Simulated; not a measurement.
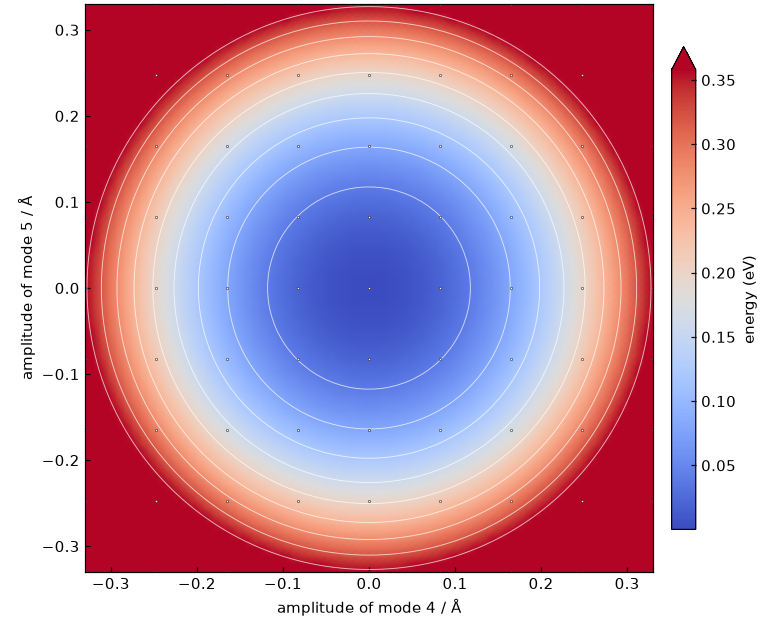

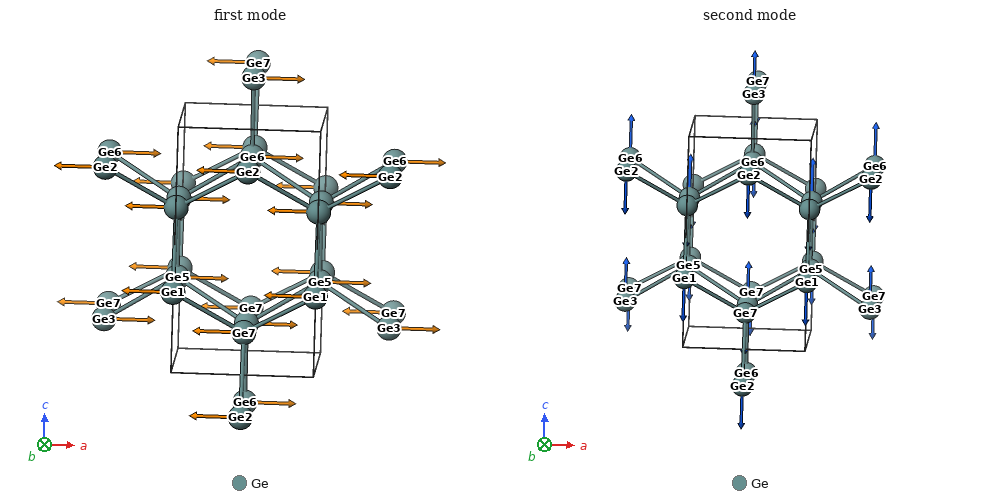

Energy landscape of Ge (P6_3/mmc, No. 194; 8 atoms in the cell). The energy is mapped over two normal modes frozen in (zone-centre modes of the 8-atom cell of this scan, which folds in the wave vector (0, 1/2, 0) of the primitive cell). First axis: amplitude of mode 4 (51 cm⁻¹), largest displacement. Second axis: amplitude of mode 5 (51 cm⁻¹), largest displacement. Nothing is relaxed (the cell and all other modes fixed). The scan uses a 9 × 9 grid; 25 points were computed and 56 follow by symmetry. Points are written as (first, second). All energies are given in eV per cell relative to the lowest grid point. 48 points of the grid have a gap on the k-mesh. All numbers below come from an electronic-structure code, DFT PBEsol, scalar-relativistic, plane waves, PAW. Settings: cutoff 420 eV, k-mesh 10×6×6 in the order of the run's cell vectors, gaussian smearing 0.15 eV, no spin polarisation.

Drawn: a smooth colour map with a few white contour lines, dots at the grid points, one colour for all values above the top of the scale. Between grid points the surface is interpolated. The second picture is the structure at the lowest point

**Where are the wells?**

The lowest grid point is at (0.000 Å, 0.000 Å). No other kind of well shows on this grid. The highest grid point, (−0.330 Å, −0.330 Å), lies 0.782 eV above the lowest.

Grid values (eV):

| second ↓, first → | −0.330 | −0.247 | −0.165 | −0.083 | 0.000 | 0.083 | 0.165 | 0.247 | 0.330 |
| --- | --- | --- | --- | --- | --- | --- | --- | --- | --- |
| 0.330 | 0.782 | 0.599 | 0.469 | 0.392 | 0.367 | 0.392 | 0.469 | 0.599 | 0.782 |
| 0.247 | 0.599 | 0.417 | 0.291 | 0.218 | 0.195 | 0.218 | 0.291 | 0.417 | 0.599 |
| 0.165 | 0.468 | 0.291 | 0.171 | 0.103 | 0.081 | 0.103 | 0.171 | 0.291 | 0.468 |
| 0.083 | 0.391 | 0.217 | 0.103 | 0.039 | 0.019 | 0.039 | 0.103 | 0.217 | 0.391 |
| 0.000 | 0.366 | 0.194 | 0.081 | 0.019 | 0.000 | 0.019 | 0.081 | 0.194 | 0.366 |
| −0.083 | 0.391 | 0.217 | 0.103 | 0.039 | 0.019 | 0.039 | 0.103 | 0.217 | 0.391 |
| −0.165 | 0.468 | 0.291 | 0.171 | 0.103 | 0.081 | 0.103 | 0.171 | 0.291 | 0.468 |
| −0.247 | 0.599 | 0.417 | 0.291 | 0.218 | 0.195 | 0.218 | 0.291 | 0.417 | 0.599 |
| −0.330 | 0.782 | 0.599 | 0.469 | 0.392 | 0.367 | 0.392 | 0.469 | 0.599 | 0.782 |

Time for the 25 points that were run: 22 min on 4 threads of Arm Neoverse V1, on a shared host.

PAW datasets: the set soft_1.
